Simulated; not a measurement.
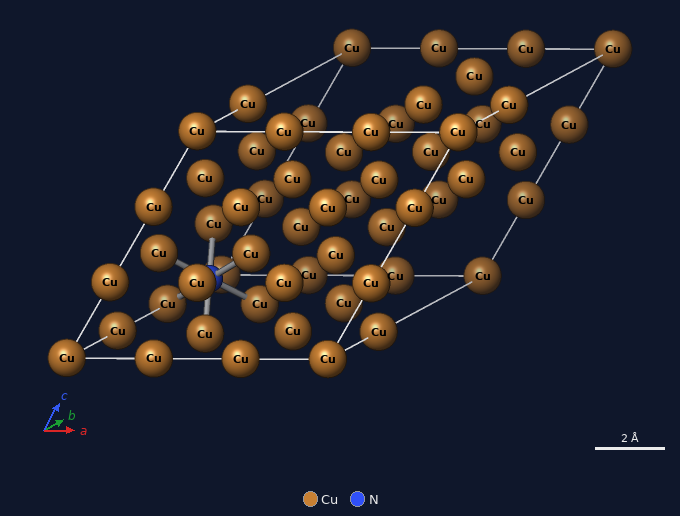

Fig. 1: The structure as given in the input (ball-and-stick view of the cell of the calculation, seen at an oblique angle). An atom can appear more than once, as a periodic image.

**Cu27N: single-point calculation (part 1 of 2)**

The run: single-point calculation of Cu27N (defect cell, 28 atoms in the cell). Method and program: DFT, PBE, plane waves, PAW, no spin polarisation.

The structure derives from a Materials Project entry.

Input:
```yaml
crystal:
  lattice:
    - [0.0, 5.4447042149, -5.4447042149]
    - [-5.4447042149, 0.0, -5.4447042149]
    - [-5.4447042149, 5.4447042149, 0.0]
  atoms:
    - { symbol: Cu, position: [0.6645359592, 0.6679548212, 0.0002729148] }
    - { symbol: Cu, position: [0.341109029, 0.6772042048, -0.0089379972] }
    - { symbol: Cu, position: [0.6685689878, 0.3325754618, -0.0003595012] }
    - { symbol: Cu, position: [-0.0120754346, 0.6771911902, -0.0089437857] }
    - { symbol: Cu, position: [0.3411493147, 0.323959441, -0.008960241] }
    - { symbol: Cu, position: [0.6645425456, 0.000575762, 0.0002627348] }
    - { symbol: Cu, position: [-0.0034760197, 0.3325705793, -0.0003584898] }
    - { symbol: Cu, position: [0.3319342681, 0.0005766447, 0.0002586801] }
    - { symbol: Cu, position: [-0.003485809, 0.0046336079, -0.000358128] }
    - { symbol: Cu, position: [0.6604788438, 0.6686047004, 0.3356699172] }
    - { symbol: Cu, position: [0.3325519476, 0.6685943537, 0.3356679991] }
    - { symbol: Cu, position: [0.6645344086, 0.3331906993, 0.3350374305] }
    - { symbol: Cu, position: [-0.0120733492, 0.6771751963, 0.3442600524] }
    - { symbol: Cu, position: [0.3411399234, 0.323972712, 0.3442727415] }
    - { symbol: Cu, position: [0.6645408128, 0.0005757405, 0.3350338843] }
    - { symbol: Cu, position: [-0.0121080802, 0.3239853832, 0.3442789003] }
    - { symbol: Cu, position: [0.332546183, -0.0034570466, 0.3356683046] }
    - { symbol: Cu, position: [-0.0028334737, 0.0005741624, 0.3350235048] }
    - { symbol: Cu, position: [0.6645310639, 0.6679530087, 0.6676617474] }
    - { symbol: Cu, position: [0.332548708, 0.6685900575, 0.6636188718] }
    - { symbol: Cu, position: [0.6645295591, 0.3331874711, 0.6676608169] }
    - { symbol: Cu, position: [-0.0028426531, 0.6679589516, 0.667653645] }
    - { symbol: Cu, position: [0.3319255854, 0.33319362, 0.6676516847] }
    - { symbol: Cu, position: [0.6645557677, 0.0005687482, 0.6676417998] }
    - { symbol: Cu, position: [-0.0034758411, 0.3325617474, 0.6717069632] }
    - { symbol: Cu, position: [0.3319268996, 0.0005741382, 0.6676540129] }
    - { symbol: Cu, position: [-0.0028433585, 0.0005731375, 0.6676543759] }
    - { symbol: "N", position: [0.1645500387, 0.5005418372, 0.1676574634] }
basis:
  ecutwfc: 420
  xc_grid: 2
kpoints:
  mp_grid: { grid: [4, 4, 4], shift: [0.0, 0.0, 0.0] }
hamiltonian:
  xc: pbe
scf:
  occupations: { method: gaussian, width: 0.1 }
  convergence: { dr2_threshold: 1.0e-08 }
output:
  forces: true
  eigenvalues: true
```

Launched with:
```bash
dft run input.yaml --threads 4 --pin off --max-ram 10240MiB --backend cpu --events-out ev --progress --plain --runs-dir out
```

What the program printed:
```
Warning: at least one further symmetry operation maps every atom of the structure, as the run holds it, onto an atom to within 2.18e-5 (fractional), and is not used: no operation is sought that the atoms, as the run holds them, miss by more than 2.00e-5, twice crystal.symmetry.tolerance (1.0e-5). The run uses 1 unitary operations. The run imposes no operation that its atoms and lattice do not hold. Figures that only the operations left out would make equal are not made equal, and some can differ by far more than the structure misses those operations by: interpolated phonon frequencies and what the tetrahedron methods give by atom among them (crystal.symmetry.tolerance lists what is known). If the more symmetric structure is meant (of a frozen-density pass: in the run whose state it reads), write the positions to more decimals or symmetrise them. If the atoms are displaced on purpose, the operation is rightly left out
Engine: dft, aarch64-unknown-linux-gnu
Pseudopotentials: kind: paw
Pseudopotential: Cu, paw, valence charge 19, recommended cutoff 420 eV (normal), Cu.paw
Pseudopotential: N, paw, valence charge 5, recommended cutoff 420 eV (normal), N.paw
Functional definition: PBE
  parameter kappa = 0.804
  parameter beta = 0.06672455060314922
  exchange = pbe_x(kappa = kappa, mu = beta*pi^2/3)
  correlation = pbe_c(beta = beta)
Crystal: 28 atoms, lattice volume = 322.814 Å³
Basis set: ecut = 420 eV, 6303 PW (Γ), exchange–correlation on 108×108×108 points (8 copies of the dense FFT grid, shifted against one another)
Bands: 311, of which v1, the nominal top of the filled ones, is band 259 counted from 1 (258 counted from 0)
Symmetry: 1 space group operations
Space group: P1 (ITA 1), of the structure as read, at distance tolerance 6.9e-5 Å
k-points: 36 of 64 (time reversal used)
Non-local potential: Cu, projectors of the file, l = 0: 3, l = 1: 2, l = 2: 3, l = 3: 1
Non-local potential: N, projectors of the file, l = 0: 2, l = 1: 2, l = 2: 1
PAW form: soft (Blöchl's): semilocal exchange-correlation on the pseudo side does not see the compensation charge
PAW one-centre angular grid: Cu, 590 points (default); XC on 64 Gauss nodes
PAW one-centre angular grid: N, 110 points (default); XC on 64 Gauss nodes
Initial density: superposition of atomic densities (neutral atoms: chi_scale 0, normalization atom), corrected by the library's trained network
Initial wavefunctions: pseudopotential atomic-orbital guess
Functional: x = pbe(κ = 0.804, μ = 0.2195149727645171), c = pbe(β = 0.06672455060314922)
SCF iter   1: F=—  HF=-179261.473552 eV  |F-HF|=—  |Δ(HF+E_count)|=         —  Δρ=8.65e-3  dr2=2.75e-1  ethr=1.77e-3  ⟨swp⟩=4.8  Hψ=36231  notcnv=0  defer=824
preconditioner: auto → Kerker (q_TF=auto, 2.952 Å⁻¹)  [metal: Δε(μ)=0.042 eV  Ē_g=10.150 eV  σ=0.100 eV  W_gap=0.23  n_scr=136 (ndim 8)  ℏωp=35.9 eV  f_vac=0.000  D(μ)=13.72/eV (n_scr^D=112)]
SCF iter   2: F=—  HF=-179261.455936 eV  |F-HF|=—  |Δ(HF+E_count)|=   1.76e-2  Δρ=2.16e-3  dr2=3.79e-2  ethr=5.31e-5  ⟨swp⟩=1.1  Hψ=12896  notcnv=0  defer=1007
SCF iter   3: F=—  HF=-179261.452308 eV  |F-HF|=—  |Δ(HF+E_count)|=   3.63e-3  Δρ=1.53e-3  dr2=1.86e-2  ethr=7.31e-6  ⟨swp⟩=1.8  Hψ=9711  notcnv=0  defer=1007
SCF iter   4: F=—  HF=-179261.450618 eV  |F-HF|=—  |Δ(HF+E_count)|=   1.69e-3  Δρ=3.39e-4  dr2=1.49e-3  ethr=3.60e-6  ⟨swp⟩=2.0  Hψ=10077  notcnv=0  defer=1007
SCF iter   5: F=—  HF=-179261.450541 eV  |F-HF|=—  |Δ(HF+E_count)|=   7.73e-5  Δρ=1.42e-4  dr2=1.37e-4  ethr=2.87e-7  ⟨swp⟩=2.0  Hψ=15238  notcnv=0  defer=1007
SCF iter   6: F=—  HF=-179261.450508 eV  |F-HF|=—  |Δ(HF+E_count)|=   3.28e-5  Δρ=1.27e-4  dr2=5.32e-5  ethr=2.64e-8  ⟨swp⟩=2.0  Hψ=18190  notcnv=0  defer=1007
SCF iter   7: F=—  HF=-179261.450479 eV  |F-HF|=—  |Δ(HF+E_count)|=   2.94e-5  Δρ=3.59e-5  dr2=4.17e-6  ethr=1.03e-8  ⟨swp⟩=2.0  Hψ=18094  notcnv=0  defer=1007
SCF iter   8: F=—  HF=-179261.450348 eV  |F-HF|=—  |Δ(HF+E_count)|=   1.31e-4  Δρ=9.22e-6  dr2=2.65e-7  ethr=8.04e-10  ⟨swp⟩=2.1  Hψ=19030  notcnv=0  defer=1007
SCF iter   9: F=—  HF=-179261.450348 eV  |F-HF|=—  |Δ(HF+E_count)|=   5.73e-8  Δρ=2.50e-6  dr2=2.21e-8  ethr=5.12e-11  ⟨swp⟩=2.0  Hψ=16616  notcnv=0  defer=1007
SCF iter  10: F=-179261.450348 eV  HF=-179261.450348 eV  |F-HF|=8.27e-9  |Δ(HF+E_count)|=  6.11e-10  Δρ=1.62e-6  dr2=5.61e-9  ethr=1.93e-12  ⟨swp⟩=8.7  Hψ=53568  notcnv=0
SCF 1 converged in 10 iterations: F = -179261.450348 eV  dr2 = 5.61e-9
  greatest PAW one-centre occupation: 1.000 electrons in one spin orbital (limit 2), on the Cu atom at site 23 (counted from 0), in its partial waves of l = 0
```

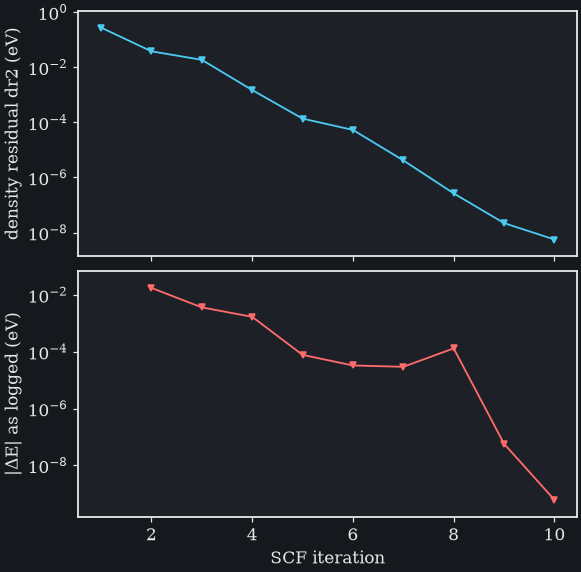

Fig. 2: Convergence of the self-consistent field: density residual dr2 and size of the energy change against the SCF iteration. The residual falls at every step.

```
SCF converged after 10 iterations
Free energy (F): -179261.450348 eV
Harris-Foulkes:  -179261.450348 eV  (|F-HF|=8.27e-9)
Internal energy: -179261.374490 eV  (E = F + TS)
E sigma→0 (E₀):  -179261.412419 eV
Entropy (-TS):   -0.075857 eV (-2.709 meV/atom)
Fermi energy:    16.843849 eV
--- Per-component energies (eV) ---
  E_band       = -9650.324265
  E_kinetic    = 8230.568016
  E_local      = -109648.267688  (includes V_loc(G=0)·N_el)
  E_nonlocal   = 10572.699694
  E_hartree    = 48303.159068
  E_xc         = -2480.402417
  E_vxc        = -3200.094180  (∫ρ·V_xc dr)
  E_paw        = -45021.467901  (= ΣΔE_a)
  E_vpaw       = -12211.535237  (= ΣTr[D̂ρ^β])
  E_aug_tail   = 0.006964  (compensation charges beyond the density's cutoff)
  E_ewald      = -89217.670226
  E_smearing   = -0.075857  (= −TS)
  E_closure    = -0.000000  (closes the sum)
  Σ components = -179261.450348   (vs F -179261.450348, Δ=0.00e0)
--- Forces (eV/Å), atoms counted from 1 ---
  atom   1  Cu    -0.00009669    -0.00006772    -0.00002314
  atom   2  Cu     0.00065703     0.00043374    -0.00156999
  atom   3  Cu     0.00021444     0.00018881     0.00011453
  atom   4  Cu     0.00024713    -0.00122797     0.00010197
  atom   5  Cu     0.00101451     0.00012502    -0.00002796
  atom   6  Cu    -0.00032518     0.00016481     0.00007541
  atom   7  Cu     0.00020382    -0.00011449     0.00026211
  atom   8  Cu    -0.00018234    -0.00005414     0.00030535
  atom   9  Cu     0.00016071    -0.00003436    -0.00003099
  atom  10  Cu     0.00012765     0.00014142     0.00016560
  atom  11  Cu    -0.00013266    -0.00000338     0.00004406
  atom  12  Cu    -0.00004323    -0.00008229    -0.00011096
  atom  13  Cu    -0.00135833     0.00012448    -0.00011607
  atom  14  Cu     0.00029299     0.00140401     0.00009681
  atom  15  Cu    -0.00000608    -0.00016074     0.00007638
  atom  16  Cu     0.00061367     0.00052470     0.00093814
  atom  17  Cu     0.00007264     0.00002940     0.00013084
  atom  18  Cu    -0.00016619     0.00006484     0.00003069
  atom  19  Cu     0.00001384    -0.00003738    -0.00009093
  atom  20  Cu     0.00007855    -0.00023513    -0.00011174
  atom  21  Cu    -0.00009749     0.00006374    -0.00041248
  atom  22  Cu     0.00011903     0.00000014     0.00003796
  atom  23  Cu    -0.00003465    -0.00012064     0.00013024
  atom  24  Cu    -0.00015711    -0.00012451     0.00016166
  atom  25  Cu     0.00007293    -0.00024137     0.00020089
  atom  26  Cu    -0.00006482    -0.00017380     0.00013843
  atom  27  Cu    -0.00008008     0.00009262    -0.00029606
  atom  28  N     -0.00114164    -0.00068315    -0.00022390
  max |Σ_I F_I| component: 3.34e-6 eV/Å
--- Band table (eV; the first three rows and the last of 36) ---
```

The run behind this (28 atoms in its input) took 2.6 min (wall time) on 4 threads of Arm Neoverse V2, with a peak memory of 3.7 GiB. The host was shared, and the program was a development build.
